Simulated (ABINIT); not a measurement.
Phonon calculation of AlPt (part 2 of 2)

Continued. System: AlPt (2 atoms in the cell). Method: Kohn-Sham DFT of a periodic cell, PBE, JTH PAW PBE v2.0, no spin polarisation (ABINIT 10.8.3); cutoff 326.54 eV, 12×12×12 k-mesh, Gaussian smearing of 0.1 eV. The structure derives from a Materials Project entry.

Geometry of the input (Å; fractional positions):
```
3.0915  0.0000  0.0000
0.0000  3.0915  0.0000
0.0000  0.0000  3.0915
Pt 0.5000  0.5000  0.5000
Al 0.0000  0.0000  0.0000
```

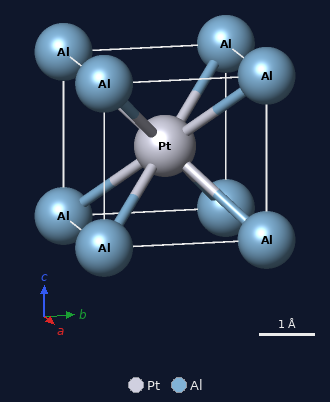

The input geometry (ball-and-stick view of the cell of the calculation, seen slightly off an axis).

What the program printed, continued
```
--- !EnergyTerms
iteration_state     : {dtset: 1, }
comment             : Components of total free energy in Hartree
kinetic             :  8.69670027447524E+00
hartree             :  4.17157610126526E+00
xc                  : -3.95248574922479E+00
Ewald energy        : -3.05863457256622E+01
psp_core            :  1.84116602277646E+00
local_psp           : -1.27619393790444E+01
PAW spherical_terms :  3.39799697565780E+00
internal            : -2.91933314797566E+01
'-kT*entropy'       : -1.15567280085300E-04
total_energy        : -2.91934470470367E+01
total_energy_eV     : -7.94394163448509E+02
...

--- !EnergyTermsDC
iteration_state     : {dtset: 1, }
comment             : '"Double-counting" decomposition of free energy'
band_energy         :  2.74172426203677E+00
Ewald energy        : -3.05863457256622E+01
psp_core            :  1.84116602277646E+00
xc_dc               : -3.67321132730757E+00
PAW spherical_terms :  4.83335112997146E-01
internal            : -2.91933316551594E+01
'-kT*entropy'       : -1.15567280085300E-04
total_energy_dc     : -2.91934472224395E+01
total_energy_dc_eV  : -7.94394168221463E+02
...

--- !EnergyTermsWithPAWCore
iteration_state     : {dtset: 1, }
comment             : 'Components of total free energy, including PAW core contributions'
Total energy        : -1.86566283492654E+04
Total energy DC     : -1.86566283494408E+04
Total energy (eV)   : -5.07672720059579E+05
Total energy DC (eV): -5.07672720064352E+05
...

 Cartesian components of stress tensor (hartree/bohr^3)
  sigma(1 1)=  6.27534119E-05  sigma(3 2)=  0.00000000E+00
  sigma(2 2)=  6.27534119E-05  sigma(3 1)=  0.00000000E+00
  sigma(3 3)=  6.27534119E-05  sigma(2 1)=  0.00000000E+00

-Cartesian components of stress tensor (GPa)         [Pressure= -1.8463E+00 GPa]
- sigma(1 1)=  1.84626912E+00  sigma(3 2)=  0.00000000E+00
- sigma(2 2)=  1.84626912E+00  sigma(3 1)=  0.00000000E+00
- sigma(3 3)=  1.84626912E+00  sigma(2 1)=  0.00000000E+00

================================================================================
== DATASET  2 ==================================================================

--- !DatasetInfo
iteration_state: {dtset: 2, }
dimensions: {natom: 2, nkpt: 868, mband: 15, nsppol: 1, nspinor: 1, nspden: 1, mpw: 413, }
cutoff_energies: {ecut:  12.0, pawecutdg:  24.0, }
electrons: {nelect:   1.30000000E+01, charge:   0.00000000E+00, occopt:   7.00000000E+00, tsmear:   3.67493000E-03, }
meta: {optdriver: 1, rfphon: 1, }
...

 mkfilename : getwfk/=0, take file _WFK from output of DATASET   1.

 Exchange-correlation functional for the present dataset will be:
  GGA: Perdew-Burke-Ernzerhof functional - ixc=11
  J.P.Perdew, K.Burke, M.Ernzerhof, PRL 77, 3865 (1996)

 Real(R)+Recip(G) space primitive vectors, cartesian coordinates (Bohr,Bohr^-1):
 R(1)=  5.8421752  0.0000000  0.0000000  G(1)=  0.1711691  0.0000000  0.0000000
 R(2)=  0.0000000  5.8421752  0.0000000  G(2)=  0.0000000  0.1711691  0.0000000
 R(3)=  0.0000000  0.0000000  5.8421752  G(3)=  0.0000000  0.0000000  0.1711691
 Unit cell volume ucvol=  1.9939935E+02 bohr^3
 Angles (23,13,12)=  9.00000000E+01  9.00000000E+01  9.00000000E+01 degrees
 setup1 : take into account q-point for computing boxcut.

 Coarse grid specifications (used for wave-functions):

 getcut: wavevector=  0.0000  0.0000  0.0000  ngfft=  20  20  20
         ecut(hartree)=     12.000   => boxcut(ratio)=   2.19533

 Fine grid specifications (used for densities):

 getcut: wavevector=  0.0000  0.0000  0.0000  ngfft=  27  27  27
         ecut(hartree)=     24.000   => boxcut(ratio)=   2.01803
--------------------------------------------------------------------------------

 ==>  initialize data related to q vector <==

 The list of irreducible perturbations for this q vector is:
    1)    idir= 1    ipert=   1
    2)    idir= 1    ipert=   2

================================================================================

 The perturbation idir=   2  ipert=   1 is
 symmetric of a previously calculated perturbation.
 So, its SCF calculation is not needed.

 The perturbation idir=   3  ipert=   1 is
 symmetric of a previously calculated perturbation.
 So, its SCF calculation is not needed.

 The perturbation idir=   2  ipert=   2 is
 symmetric of a previously calculated perturbation.
 So, its SCF calculation is not needed.

 The perturbation idir=   3  ipert=   2 is
 symmetric of a previously calculated perturbation.
 So, its SCF calculation is not needed.

--------------------------------------------------------------------------------
 Perturbation wavevector (in red.coord.)   0.000000  0.000000  0.000000
 Perturbation : displacement of atom   1   along direction   1
 Found     8 symmetries that leave the perturbation invariant.
 symkpt : the number of k-points, thanks to the symmetries,
 is reduced to   196 .

--------------------------------------------------------------------------------

--------------------------------------------------------------------------------

 dfpt_looppert : total number of electrons, from k and k+q
  fully or partially occupied states are    1.300000E+01 and    1.300000E+01.
 Initialisation of the first-order wave-functions :
  ireadwf=   0

--- !BeginCycle
iteration_state: {dtset: 2, }
solver: {iscf: 7, nstep: 80, nline: 4, wfoptalg: 10, }
tolerances: {tolvrs: 1.00E-08, }
...

     iter   2DEtotal(Ha)        deltaE(Ha) residm    vres2
-ETOT  1   183.00655412369     -3.807E+02 6.467E+00 3.143E+05
 ETOT  2   14.280153070193     -1.687E+02 4.250E-01 2.072E+04
 ETOT  3   1.1442312574101     -1.314E+01 1.279E-01 5.347E+01
 ETOT  4   1.0944803883235     -4.975E-02 6.241E-03 7.657E+00
 ETOT  5   1.0887026173013     -5.778E-03 2.782E-03 9.404E-02
 ETOT  6   1.0886006209427     -1.020E-04 3.565E-04 8.772E-03
 ETOT  7   1.0885939970744     -6.624E-06 3.384E-04 3.680E-04
 ETOT  8   1.0885937423236     -2.548E-07 2.739E-05 1.051E-04
 ETOT  9   1.0885936598424     -8.248E-08 1.886E-05 1.089E-06
 ETOT 10   1.0885936588829     -9.595E-10 2.792E-06 2.473E-07
 ETOT 11   1.0885936582233     -6.597E-10 1.776E-06 1.026E-07
 ETOT 12   1.0885936582788      5.559E-11 2.729E-07 5.496E-09

 At SCF step   12       vres2   =  5.50E-09 < tolvrs=  1.00E-08 =>converged.
================================================================================

 ----iterations are completed or convergence reached----

 Mean square residual over all n,k,spin=   21.773E-11; max=  27.291E-08

 2DEtotal=    0.1088593658E+01 Ha. Also 2DEtotal=    0.296221425004E+02 eV
    (2DErelax=   -5.6266265231E+02 Ha. 2DEnonrelax=    5.6375124596E+02 Ha)
    (  non-var. 2DEtotal :    1.0890969274E+00 Ha)

--------------------------------------------------------------------------------
 Perturbation wavevector (in red.coord.)   0.000000  0.000000  0.000000
 Perturbation : displacement of atom   2   along direction   1
 Found     8 symmetries that leave the perturbation invariant.
 symkpt : the number of k-points, thanks to the symmetries,
 is reduced to   196 .

--------------------------------------------------------------------------------

--------------------------------------------------------------------------------

 dfpt_looppert : total number of electrons, from k and k+q
  fully or partially occupied states are    1.300000E+01 and    1.300000E+01.
 Initialisation of the first-order wave-functions :
  ireadwf=   0

--- !BeginCycle
iteration_state: {dtset: 2, }
solver: {iscf: 7, nstep: 80, nline: 4, wfoptalg: 10, }
tolerances: {tolvrs: 1.00E-08, }
...

     iter   2DEtotal(Ha)        deltaE(Ha) residm    vres2
-ETOT  1   3.8789258675854     -7.004E+00 3.297E+00 4.262E+03
 ETOT  2   1.5699147294124     -2.309E+00 5.659E-02 2.794E+02
 ETOT  3   1.4048663739576     -1.650E-01 3.761E-02 9.672E-01
 ETOT  4   1.4040914107291     -7.750E-04 2.470E-03 4.216E-02
 ETOT  5   1.4040560911837     -3.532E-05 5.630E-04 4.425E-04
 ETOT  6   1.4040554239014     -6.673E-07 8.958E-05 4.518E-05
 ETOT  7   1.4040553879509     -3.595E-08 1.348E-05 1.355E-06
 ETOT  8   1.4040553859421     -2.009E-09 4.233E-06 3.640E-08
 ETOT  9   1.4040553859115     -3.057E-11 7.586E-07 8.333E-09

 At SCF step    9       vres2   =  8.33E-09 < tolvrs=  1.00E-08 =>converged.
================================================================================

 ----iterations are completed or convergence reached----

 Mean square residual over all n,k,spin=   10.262E-10; max=  75.856E-08

 2DEtotal=    0.1404055386E+01 Ha. Also 2DEtotal=    0.382062934168E+02 eV
    (2DErelax=   -9.4786808053E+00 Ha. 2DEnonrelax=    1.0882736191E+01 Ha)
    (  non-var. 2DEtotal :    1.4040542055E+00 Ha)

================================================================================

 ---- first-order wavefunction calculations are completed ----

 ==> Compute Derivative Database <==

  Dynamical matrix, in cartesian coordinates,
   if specified in the inputs, asr has been imposed
     j1       j2             matrix element
  dir pert dir pert     real part    imaginary part

   1    1   1    1         0.0409948301         0.0000000000
   1    1   1    2        -0.0409948301         0.0000000000

   2    1   2    1         0.0409948301         0.0000000000
   2    1   2    2        -0.0409948301         0.0000000000

   3    1   3    1         0.0409948301         0.0000000000
   3    1   3    2        -0.0409948301         0.0000000000

   1    2   1    1        -0.0409946636         0.0000000000
   1    2   1    2         0.0409946636         0.0000000000

   2    2   2    1        -0.0409946636         0.0000000000
   2    2   2    2         0.0409946636         0.0000000000

   3    2   3    1        -0.0409946636         0.0000000000
   3    2   3    2         0.0409946636         0.0000000000

  Phonon wavevector (reduced coordinates) :  0.00000  0.00000  0.00000
 Phonon energies in Hartree :
   0.000000E+00  0.000000E+00  0.000000E+00  9.740487E-04  9.740487E-04
   9.740487E-04
 Phonon frequencies in cm-1    :
   0.000000E+00  0.000000E+00  0.000000E+00  2.137790E+02  2.137790E+02
   2.137790E+02

== END DATASET(S) ==============================================================
================================================================================

 -outvars: echo values of variables after computation  --------
            acell      5.8421752417E+00  5.8421752417E+00  5.8421752417E+00 Bohr
           etotal1    -2.9193447222E+01
           etotal2     1.4040553859E+00
            fcart1    -0.0000000000E+00 -0.0000000000E+00 -0.0000000000E+00
                      -0.0000000000E+00 -0.0000000000E+00 -0.0000000000E+00
            fcart2     0.0000000000E+00  0.0000000000E+00  0.0000000000E+00
                       0.0000000000E+00  0.0000000000E+00  0.0000000000E+00
           strten1     6.2753411871E-05  6.2753411871E-05  6.2753411871E-05
                       0.0000000000E+00  0.0000000000E+00  0.0000000000E+00
           strten2     0.0000000000E+00  0.0000000000E+00  0.0000000000E+00
                       0.0000000000E+00  0.0000000000E+00  0.0000000000E+00
           xangst      1.5457729990E+00  1.5457729990E+00  1.5457729990E+00
                       0.0000000000E+00  0.0000000000E+00  0.0000000000E+00
             xred      5.0000000000E-01  5.0000000000E-01  5.0000000000E-01
                       0.0000000000E+00  0.0000000000E+00  0.0000000000E+00
 Calculation completed.
```

File anaddb.abo
```
.Version 10.8.3 of ANADDB
================================================================================

 -outvars_anaddb: echo values of input variables ----------------------

 Miscellaneous information :
       eivec         1
         asr         1
      chneut         0
 First list of wavevector (reduced coord.) :
       nph1l         1
       qph1l
                     0.00000000E+00  0.00000000E+00  0.00000000E+00    1.000E+00

================================================================================

 read the DDB information and perform some checks

  ==== Info on the Cryst% object ====
 Real(R)+Recip(G) space primitive vectors, cartesian coordinates (Bohr,Bohr^-1):
 R(1)=  5.8421752  0.0000000  0.0000000  G(1)=  0.1711691  0.0000000  0.0000000
 R(2)=  0.0000000  5.8421752  0.0000000  G(2)=  0.0000000  0.1711691  0.0000000
 R(3)=  0.0000000  0.0000000  5.8421752  G(3)=  0.0000000  0.0000000  0.1711691
 Unit cell volume ucvol=  1.9939935E+02 bohr^3
 Angles (23,13,12)=  9.00000000E+01  9.00000000E+01  9.00000000E+01 degrees
 Time-reversal symmetry is present
 Reduced atomic positions [iatom, xred, symbol]:
    1)    0.5000000  0.5000000  0.5000000  Pt
    2)    0.0000000  0.0000000  0.0000000  Al

 DDB file with 3 blocks has been read.

================================================================================

 Treat the first list of vectors

  Phonon wavevector (reduced coordinates) :  0.00000  0.00000  0.00000
 Phonon energies in Hartree :
   0.000000E+00  0.000000E+00  0.000000E+00  9.740487E-04  9.740487E-04
   9.740487E-04
 Phonon frequencies in cm-1    :
   0.000000E+00  0.000000E+00  0.000000E+00  2.137790E+02  2.137790E+02
   2.137790E+02

 Eigendisplacements
 (will be given, for each mode : in cartesian coordinates
   for each atom the real part of the displacement vector,
   then the imaginary part of the displacement vector - absolute values smaller than 1.0d-7 are set to zero)
  Mode number    1   Energy    0.000000E+00
 Attention : low frequency mode.
   (Could be unstable or acoustic mode)
   1  0.00000000E+00  0.00000000E+00  1.57174891E-03
      0.00000000E+00  0.00000000E+00  0.00000000E+00
   2  0.00000000E+00  0.00000000E+00  1.57175211E-03
      0.00000000E+00  0.00000000E+00  0.00000000E+00
  Mode number    2   Energy    0.000000E+00
 Attention : low frequency mode.
   (Could be unstable or acoustic mode)
   1  0.00000000E+00  1.57174891E-03  0.00000000E+00
      0.00000000E+00  0.00000000E+00  0.00000000E+00
   2  0.00000000E+00  1.57175211E-03  0.00000000E+00
      0.00000000E+00  0.00000000E+00  0.00000000E+00
  Mode number    3   Energy    0.000000E+00
 Attention : low frequency mode.
   (Could be unstable or acoustic mode)
   1  1.57174891E-03  0.00000000E+00  0.00000000E+00
      0.00000000E+00  0.00000000E+00  0.00000000E+00
   2  1.57175211E-03  0.00000000E+00  0.00000000E+00
      0.00000000E+00  0.00000000E+00  0.00000000E+00
  Mode number    4   Energy    9.740487E-04
   1  0.00000000E+00  0.00000000E+00  5.84535695E-04
      0.00000000E+00  0.00000000E+00  0.00000000E+00
   2  0.00000000E+00  0.00000000E+00 -4.22625973E-03
      0.00000000E+00  0.00000000E+00  0.00000000E+00
  Mode number    5   Energy    9.740487E-04
   1  0.00000000E+00 -5.84535695E-04  0.00000000E+00
      0.00000000E+00  0.00000000E+00  0.00000000E+00
   2  0.00000000E+00  4.22625973E-03  0.00000000E+00
      0.00000000E+00  0.00000000E+00  0.00000000E+00
  Mode number    6   Energy    9.740487E-04
   1  5.84535695E-04  0.00000000E+00  0.00000000E+00
      0.00000000E+00  0.00000000E+00  0.00000000E+00
   2 -4.22625973E-03  0.00000000E+00  0.00000000E+00
      0.00000000E+00  0.00000000E+00  0.00000000E+00

 Analysis of degeneracies and characters (maximum tolerance=1.00E-06 a.u.)
 For each vibration mode, or group of modes if degenerate,
 the characters are given for each symmetry operation (see the list in the log file).
 Symmetry characters of vibration mode #   1
       degenerate with vibration modes #   2 to    3
  3.0 -3.0 -1.0  1.0 -1.0  1.0 -1.0  1.0  1.0 -1.0 -1.0  1.0  1.0 -1.0 -1.0  1.0
 -0.0  0.0 -0.0  0.0  0.0 -0.0  0.0 -0.0  1.0 -1.0 -1.0  1.0 -1.0  1.0  1.0 -1.0
 -0.0  0.0  0.0 -0.0  0.0 -0.0 -0.0  0.0  1.0 -1.0  1.0 -1.0 -1.0  1.0 -1.0  1.0
 Symmetry characters of vibration mode #   4
       degenerate with vibration modes #   5 to    6
  3.0 -3.0 -1.0  1.0 -1.0  1.0 -1.0  1.0  1.0 -1.0 -1.0  1.0  1.0 -1.0 -1.0  1.0
 -0.0  0.0 -0.0  0.0  0.0 -0.0  0.0 -0.0  1.0 -1.0 -1.0  1.0 -1.0  1.0  1.0 -1.0
 -0.0  0.0  0.0 -0.0  0.0 -0.0 -0.0  0.0  1.0 -1.0  1.0 -1.0 -1.0  1.0 -1.0  1.0

================================================================================

 anaddb : the run completed successfully.
```

Results in brief

| quantity | value |
| --- | --- |
| outcome | converged |
| space group (tolerance 0.01 Å) | Pm-3m (221) |
| electrons treated | 13 |
| free energy | −794.3942 eV |
| Fermi energy of the self-consistent step | 10.228 eV |
| gap on the k-point mesh | none (metallic) |
| pressure | −1.85 GPa |
| largest force (length of the vector) | under 0.001 eV/Å |

Notes

Points of doubt noted for this run: cutoff too low for stress. Spin–orbit coupling is left out, which matters for Pt.

Hardware used: one thread of AMD EPYC 9R45 (Zen 5). The host was shared with other jobs.
